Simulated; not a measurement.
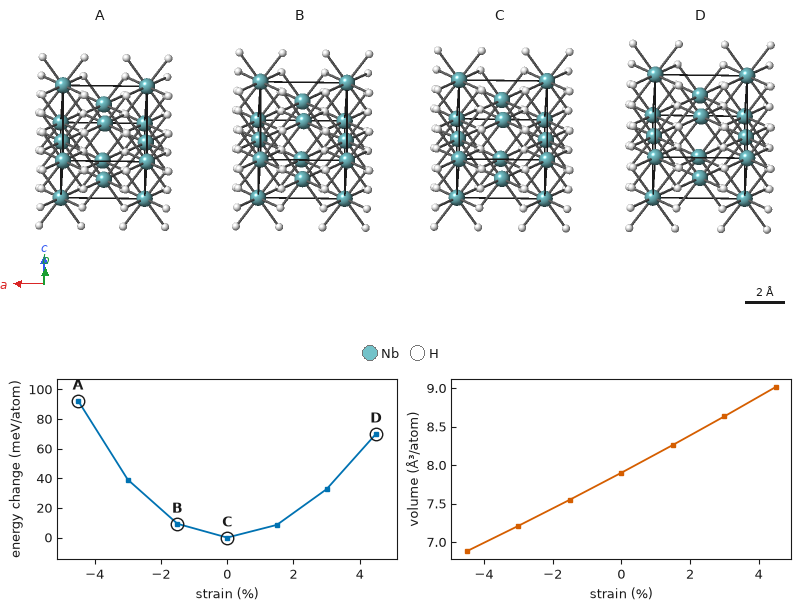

Members of a series of calculations on solid NbH₂ (set up in Fm-3m), marked on the first curve. A ball-and-stick model of the conventional cell (2 times the calculation's cell), seen from a free direction. Lengths and directions refer to the drawn axes.

Theory: DFT PBE, scalar-relativistic, plane waves, PAW. Settings: plane-wave cutoff 420 eV; k-point mesh 12 × 12 × 8; occupations gaussian; smearing width 0.1 eV; no spin polarisation.

> Describe the series.

Equal strain along all axes, cell held, atoms relaxed. A (strain −4.5 %): energy change 92.4 meV/atom, volume 6.88 Å³ per atom. B (strain −1.5 %): energy change 9.3 meV/atom, volume 7.55 Å³ per atom. C (strain 0.0 %): energy change 0.0 meV/atom, volume 7.90 Å³ per atom. D (strain 4.5 %): energy change 70.2 meV/atom, volume 9.02 Å³ per atom. The rest compares A with D. The drawn cell changes as follows: a = b = c 4.355 → 4.765 Å (+9.4 %); the volume changes by +31.0 %. Some distances before and after: H–Nb 1.886 → 2.063 Å.

Timing: 7 of the runs behind this (PBE single point; inputs of 6 atoms) took 5.7 to 11 s of wall time each (median 6.2 s), on one thread (processor not recorded). Launch command of the longest: `dft run input.yaml --threads 1 --pin off --max-ram 1331MiB --backend cpu --events-out ev --progress --plain --runs-dir out`. The program was a development build.
